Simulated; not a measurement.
Read the following structure.

```
CELL_PARAMETERS angstrom
5.25657 0.00000 0.00000
0.00000 5.25657 0.00000
0.00000 0.00000 10.98720
ATOMIC_POSITIONS crystal
Ca 0.50000 0.50000 0.00000
Ca 0.50000 0.00000 0.25000
Zn 0.00000 0.00000 0.00000
Zn 0.00000 0.50000 0.25000
F 0.25954 0.17946 0.08927
F 0.82054 0.75954 0.33927
F 0.74046 0.82054 0.08927
F 0.17946 0.24046 0.33927
F 0.74046 0.32054 0.16073
F 0.67946 0.24046 0.41073
F 0.25954 0.67946 0.16073
F 0.32054 0.75954 0.41073
Ca 0.00000 0.00000 0.50000
Ca 0.00000 0.50000 0.75000
Zn 0.50000 0.50000 0.50000
Zn 0.50000 0.00000 0.75000
F 0.75954 0.67946 0.58927
F 0.32054 0.25954 0.83927
F 0.24046 0.32054 0.58927
F 0.67946 0.74046 0.83927
F 0.24046 0.82054 0.66073
F 0.17946 0.74046 0.91073
F 0.75954 0.17946 0.66073
F 0.82054 0.25954 0.91073
```

Question: Interpret the file: composition, symmetry and coordination.

Answer: The material is CaZnF4. Its lattice is body-centred tetragonal, its space group I4_1/a (No. 88). Cell content 4 Ca, 4 Zn, 16 F; Z = 4. Each Ca has eight F at 2.32 to 2.37 Å. Each Zn atom is coordinated by four F in a distorted tetrahedral arrangement at 1.93 Å. Each F is bonded to two Ca and one Zn in a distorted trigonal planar arrangement (2.32 to 2.37 Å to Ca, 1.93 Å to Zn). With all bonds counted the structure is a three-dimensional framework. Leaving out the bonds to Ca, what remains is separate ZnF4 groups.

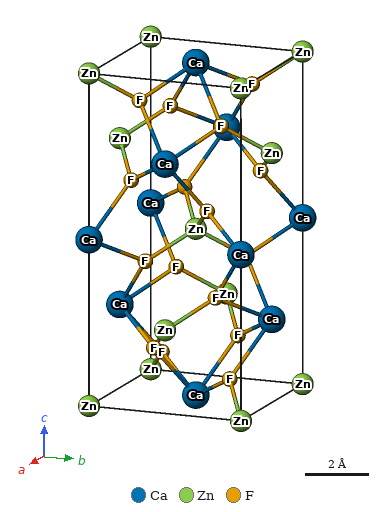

View slightly off an axis, drawn as a ball-and-stick model. One conventional unit cell is framed, with atoms on its boundary repeated. Colours: calcium blue, zinc green, fluorine orange.

The structure was taken from a structure as deposited in the Crystallography Open Database. Cell shown after relaxation with DFT, r2SCAN, plane waves, PAW.

The r2SCAN relaxation behind this (12 atoms in its input) took 2.7 min of wall time on 4 threads of Arm Neoverse N1, with a peak memory of 1.2 GiB. Launch command: `dft run input.yaml --threads 4 --pin off --max-ram 7372MiB --backend cpu --events-out ev --progress --plain --runs-dir out`. The host was shared, so the time is rough. The program was a development build.
